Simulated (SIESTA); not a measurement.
# A series of single points on SnSe₂

System: SnSe₂ (P-3m1, 3 atoms in the cell).
Method: Kohn-Sham DFT of a periodic cell, LDA, PseudoDojo 0.4 standard, converted to PSML, no spin polarisation (SIESTA 5.4.2).

The 7 runs differ only in the geometry, by an even scaling of the cell at fixed fractional positions. The structure derives from an entry of the Crystallography Open Database.

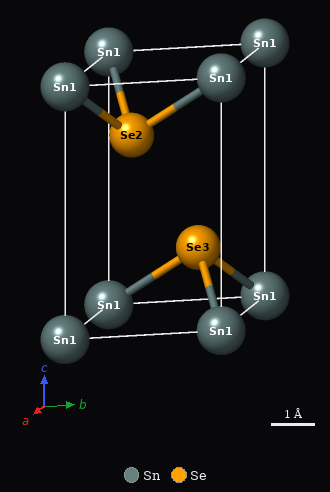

Figure 1. The structure of run 4 (ball-and-stick view of the cell of the calculation, seen slightly off an axis; atoms are numbered from 1 in the order of the input). An atom can appear more than once, as a periodic image.

## Input of run 4
```
SystemName                      SnSe2
SystemLabel                     SnSe2
NumberOfSpecies                 2
NumberOfAtoms                   3
%block ChemicalSpeciesLabel
  1  50 Sn
  2  34 Se
%endblock ChemicalSpeciesLabel

LatticeConstant                 1.0 Ang
%block LatticeVectors
     3.8110000000     0.0000000000     0.0000000000
    -1.9055000000     3.3004228138     0.0000000000
     0.0000000000     0.0000000000     6.1360000000
%endblock LatticeVectors
AtomicCoordinatesFormat         Fractional
%block AtomicCoordinatesAndAtomicSpecies
     0.0000000000     0.0000000000     0.0000000000  1  Sn
     0.6666666667     0.3333333333     0.7510000000  2  Se
     0.3333333333     0.6666666667     0.2490000000  2  Se
%endblock AtomicCoordinatesAndAtomicSpecies

%block kgrid.MonkhorstPack
    8   0   0  0.0
    0   8   0  0.0
    0   0   5  0.0
%endblock kgrid.MonkhorstPack
XC.Functional                   LDA
XC.Authors                      PW92
PAO.BasisSize                   DZP
PAO.EnergyShift                 0.003 Ry
Mesh.Cutoff                     500 Ry
OccupationFunction              FD
ElectronicTemperature           0.05 eV
MaxSCFIterations                120
SCF.MustConverge                false
SCF.Mixer.Method                Pulay
SCF.Mixer.Weight                0.25
SCF.Mixer.History               8
SCF.DM.Tolerance                5.0e-05
SCF.H.Tolerance                 1.0e-03 eV
WriteForces                     true
Charge.Mulliken                 end
BandLinesScale                  ReciprocalLatticeVectors
%block BandLines
    1    0.000000   0.000000   0.000000  \Gamma
   11    0.500000   0.000000   0.000000  M
    7    0.333333   0.333333   0.000000  K
   13    0.000000   0.000000   0.000000  \Gamma
    6    0.000000   0.000000   0.500000  A
   11    0.500000   0.000000   0.500000  L
    7    0.333333   0.333333   0.500000  H
   13    0.000000   0.000000   0.500000  A
    1    0.500000   0.000000   0.500000  L
    6    0.500000   0.000000   0.000000  M
    1    0.333333   0.333333   0.000000  K
    6    0.333333   0.333333   0.500000  H
%endblock BandLines
%block PAO.Basis
  Sn 4
  n=5 0 2
    6.393 0.000
  n=5 1 2
    8.565 0.000
  n=4 2 2
    3.767 0.000
  n=5 2 1
    8.565
  Se 4
  n=4 0 2
    5.129 0.000
  n=4 1 2
    6.695 0.000
  n=3 2 2
    2.657 0.000
  n=4 2 1
    6.695
%endblock PAO.Basis
```

Command:
```bash
siesta SnSe2.fdf > SnSe2.out 2>&1
```

Run 5 has the same physical settings and fractional positions; its lattice vectors (Å) are:
```
   3.836239    0.000000    0.000000
  -1.918120    3.322281    0.000000
   0.000000    0.000000    6.176637
```

## Results, with one run withheld

| run | volume per atom (Å³) | free energy per atom, from the lowest run given (meV) | pressure (GPa) | gap on the mesh (eV) |
| --- | --- | --- | --- | --- |
| 1 | 24.182 | 66.20 | 8.82 | 0.67 |
| 2 | 24.697 | 41.35 | 6.72 | 0.66 |
| 3 | 25.212 | 22.94 | 4.78 | 0.64 |
| 4 | 25.726 | 10.28 | 3.11 | 0.62 |
| 5 | 26.241 | ? | ? | ? |
| 6 | 26.755 | 0.00 | 0.22 | 0.57 |
| 7 | 27.270 | 1.31 | −0.99 | 0.50 |

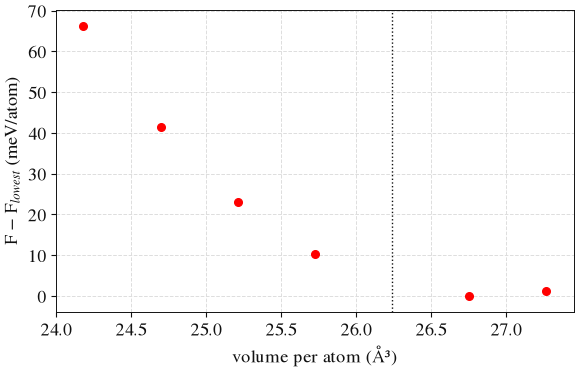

Figure 2. Free energy per atom of the runs given; the dotted line marks run 5.

What should run 5 give?

A cubic polynomial in V^(−2/3) (the Birch–Murnaghan form), fitted to the 6 runs given, misses them by at most 0.02 meV per atom. With x = V^(−2/3) − 0.11512 Å⁻², it reads F = 12.853 + 7279.6 x + 1.0347e+06 x² + 2.6991e+06 x³ (meV per atom). At run 5 it gives 2.82 meV per atom, and the run itself gives 2.86. The slope of the fit gives a pressure −dF/dV of 1.58 GPa there, and the run prints 1.59 GPa. The fit has its minimum at 26.840 Å³ per atom, where V d²F/dV² gives 66.4 GPa. Cell shape and fractional positions are held, so this is the stiffness under even scaling; the relaxed bulk modulus wasn't computed and can be far lower in a crystal of layers, chains or molecules like this one. The gap on the mesh goes, without turning, from 0.67 eV in run 1 to 0.50 eV in run 7; run 5 has 0.60 eV. These are gaps of this functional on this mesh, which can miss the band edges; they aren't the measured gap.

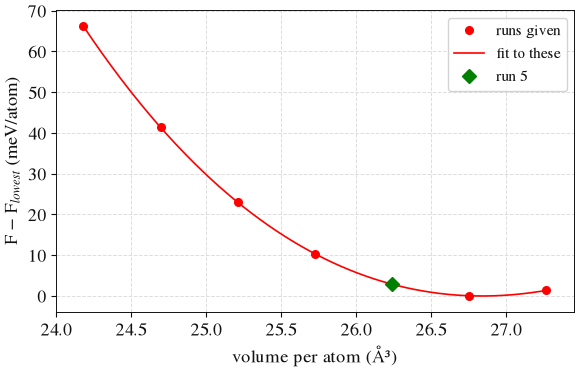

Figure 3. The fit and the withheld run.

## Some lines of the output (run 5)
```
[...]
outcell: Cell volume (Ang**3)        :     78.7216
stepf: Fermi-Dirac step function
siesta: Etot    =     -8731.945991
siesta: FreeEng =     -8731.945993
        iscf     Eharris(eV)        E_KS(eV)     FreeEng(eV)     dDmax    Ef(eV) dHmax(eV)
siesta: E_KS(eV) =            -8732.6564
siesta: E_KS - E_eggbox =     -8732.6564
siesta: Etot    =     -8732.656392
siesta: FreeEng =     -8732.656499
siesta:         Fermi =      -5.208393
siesta: Cell volume =         78.721625 Ang**3
    Orbital volume contribution        =           2.813080 eV
```

Notes: Points of doubt noted for this run: mulliken charges of long orbitals. With a small basis of atomic orbitals these values can differ much from converged plane-wave results.

Wall time of the runs with 3 atoms in the input: LDA band structure, 41 s; LDA single point (6 runs), 38 to 44 s each. They ran on one thread of Arm Neoverse V1. Launch command of the longest: `siesta < SnSe2.fdf > SnSe2.out 2>&1`. The times give a sense of scale, and aren't a controlled comparison. The hosts were shared, so the times are rough.
